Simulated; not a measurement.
## Electronic structure of TaN in real space

Input file:

```
crystal:
  lattice:
    - [0.0, 2.179, 2.35332]
    - [2.179, 0.0, 2.35332]
    - [2.179, 2.179, 0.0]
  atoms:
    - { symbol: Ta, position: [0.5, 0.5, 0.5] }
    - { symbol: "N", position: [0.0, 0.0, 0.0] }
basis:
  ecutwfc: 500
kpoints:
  mp_grid: { grid: [18, 18, 18] }
hamiltonian:
  xc: r2scan
scf:
  occupations: { method: gaussian, width: 0.15 }
output:
  forces: true
  stress: true
  eigenvalues: true
  write_density: true
  write_potential: true
  elf: true
  volumetric_format: npy
```

Run with:

```sh
dft run input.yaml --threads 1 --pin off --max-ram 2560MiB --backend cpu --events-out ev --progress --plain --runs-dir out
```

Below, planes, directions and counts refer to the conventional cell (a = 3.08 Å, b = 3.08 Å, c = 4.71 Å, α = 90.00°, β = 90.00°, γ = 90.00°).

Space group I4/mmm; changed on purpose from its base cell (strain +0.000 along x and y, +0.080 along z, atoms carried along); computed pressure about −12 GPa in this cell.

Computed with DFT r2SCAN, scalar-relativistic, plane waves, PAW.

In a PAW calculation such maps are meaningful between the atoms, not at the nuclei.

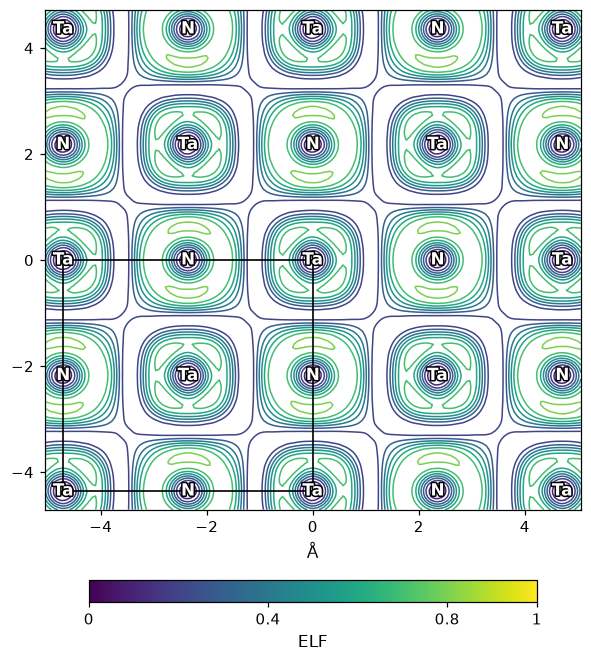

Figure 1. Electron localisation function on the (110) plane of the conventional cell.

Interpret the plot.

Answer.
- Atoms in the plane: Ta and N.
- Ta–N (2.18 Å): the ELF peaks at about 0.80 in the valence shell of N, 0.7 Å from its nucleus, and is about 0.15 at the midpoint (no localised pair shows between them).
- Ta–N (2.35 Å): the ELF peaks at about 0.80 in the valence shell of N, 0.7 Å from its nucleus, and is about 0.15 at the midpoint (no localised pair shows between them).
- The features right at Ta lie inside the PAW spheres, where the map follows smoothed inner orbitals and isn't to be read closely.

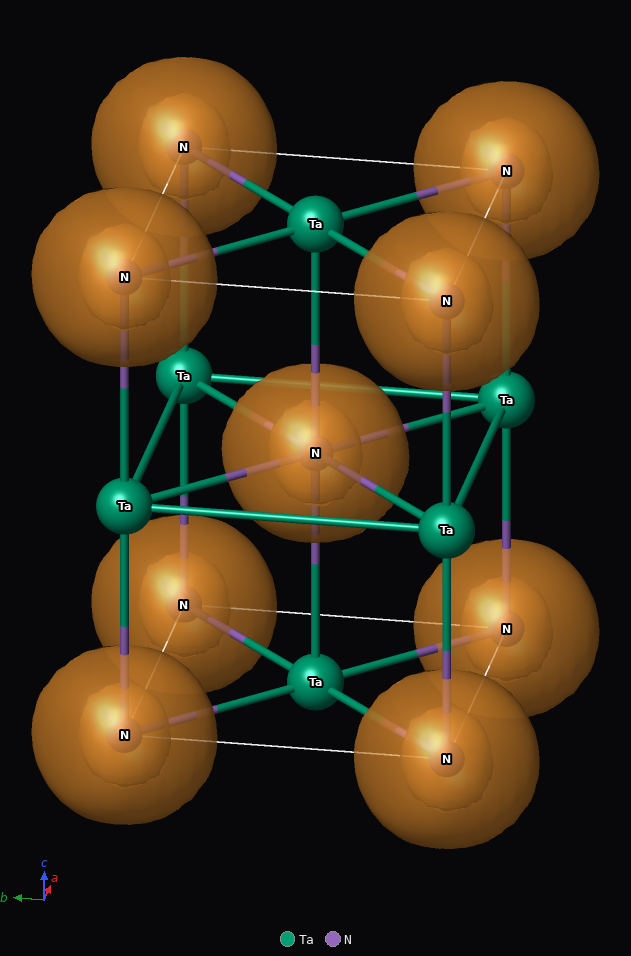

Figure 2. Isosurface of the ELF at 0.7 (orange), seen at an oblique angle. Core shells and regions of very low density are left out. Sticks mark near contacts.

Identify the bonds, lone pairs and shells in this picture.

Answer. At this value the surface marks out two regions wrapped around N (the valence shell of each), counted in one cell of 4 atoms. Any copies at cell faces, edges or corners count once. Profiles from the grid: Ta–Ta (3.08 Å): the ELF is about 0.20 at the midpoint: no shared electron pair shows on this line.

Does the calculation give a band gap?

Answer. It has no gap at the Fermi level in this calculation; for some compounds with open d or f shells that is a failure of the functional, or of the magnetic order tried, and not a property.

The r2SCAN single point behind this (2 atoms in its input) took 43 s (wall time) on one thread of Intel Xeon at 2.5 GHz (Skylake/Cascade Lake), with a peak memory of 0.51 GiB. The host was shared with other jobs. The program was a development build.
